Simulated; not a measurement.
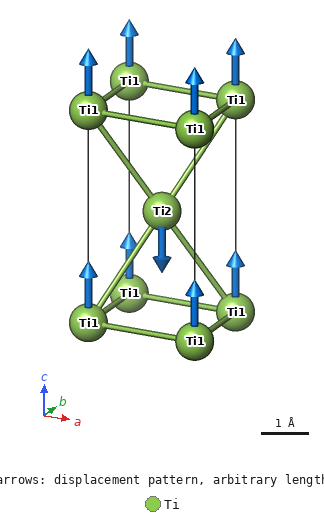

Normal modes of a crystal of Ti, space group Im-3m (No. 229), at the zone centre of a doubled cell. The levels lie at 185i, 140, 150 cm⁻¹. One mode is drawn. The blue arrows give the relative displacements of the atoms. A ball-and-stick model of the cell of the calculation, seen slightly off an axis.

The calculation used DFT r2SCAN, scalar-relativistic, plane waves, PAW. Settings: plane-wave cutoff 500 eV; k-point mesh 18 × 18 × 10; occupations gaussian; smearing width 0.15 eV; no spin polarisation.

### Which of these frequencies is the drawn mode's?

The level at 140 cm⁻¹. This is a non-degenerate mode, level 2 of 3, counted from below (1 lower level is imaginary, so the structure is unstable) (the three translations aside). All motion is along c of the drawn cell; atoms of one kind move against one another, with no net shift of their sublattice. It changes sign from one half of the doubled cell to the other: it belongs to the zone boundary, q = (0, 0, 1/2) in the reciprocal vectors of the undoubled cell.

Run time: the r2SCAN phonon run behind this needed 2 min (wall time) on 2 threads of Arm Neoverse V1, with a peak memory of 1.2 GiB. Command: `dft run input.yaml --threads 2 --pin off --max-ram 5120MiB --backend cpu --events-out ev --progress --plain --runs-dir out`. The host was shared, so the time is rough. The program was a development build.
